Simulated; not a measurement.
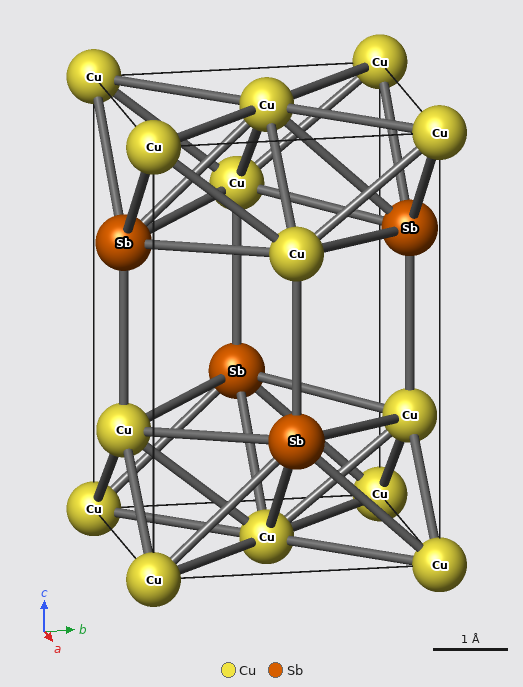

The figure gives a ball-and-stick picture of the atoms, viewed slightly off an axis. The edges of the conventional unit cell are marked. Cell: a = 3.96 Å, b = 3.96 Å, c = 6.04 Å, α = 90.00°, β = 90.00°, γ = 90.00°.

Starting structure: a structure as deposited in the Crystallography Open Database. Earlier steps of the study, as a rule a relaxation of our own, may have changed the cell and positions, so they can lie some per cent off the listed ones. It went into a calculation with the program.

### Characterise what is shown.

Its composition is Cu₂Sb. Space group: P4/nmm (No. 129). Lattice: primitive tetragonal. There are 6 atoms in the cell: 4 Cu, 2 Sb. Each Sb atom is coordinated by nine Cu at about 2.6 to 2.8 Å. Cu takes two kinds of site: 2a with eight Cu and four Sb (about 2.5 to 2.8 Å to Cu, 2.7 Å to Sb); 2c with five Sb and four Cu (about 2.6 to 2.8 Å to Sb, 2.5 Å to Cu). The bonds build a three-dimensional framework.

Calculation details: DFT PBEsol, scalar-relativistic, plane waves, PAW; a kinetic-energy cutoff of 420 eV, k-point mesh 10×10×6, Gaussian smearing of 0.1 eV, no spin polarisation.

### Metal or not?

No gap: in this calculation bands cross the Fermi level.

### State the Bader charges by element.

Cu -0.05 e; Sb +0.10 e.

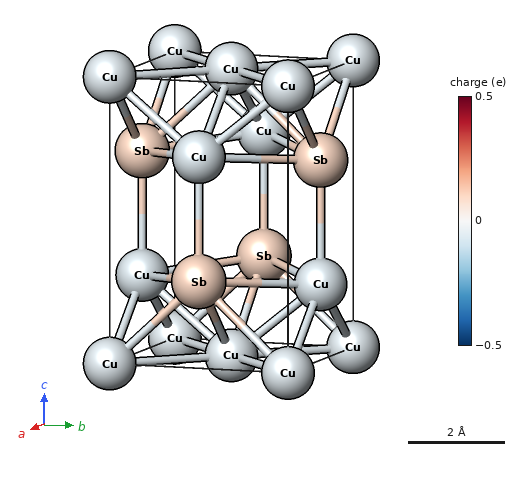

The atoms coloured by those charges. The run's cell of 6 atoms is drawn.

### Is this the optimised geometry for these settings?

Yes. All forces vanish to within 0.01 eV/Å. The pressure is 0.0 GPa, close to zero.

A run of the PBEsol single point behind this (6 atoms in its input) took 2.8 min of wall time on one thread of Arm Neoverse V1, with a peak memory of 0.88 GiB. The command was `dft run input.yaml --threads 1 --pin off --max-ram 2560MiB --backend cpu --events-out ev --progress --plain --runs-dir out`. The host was shared with other jobs. The program was a development build.
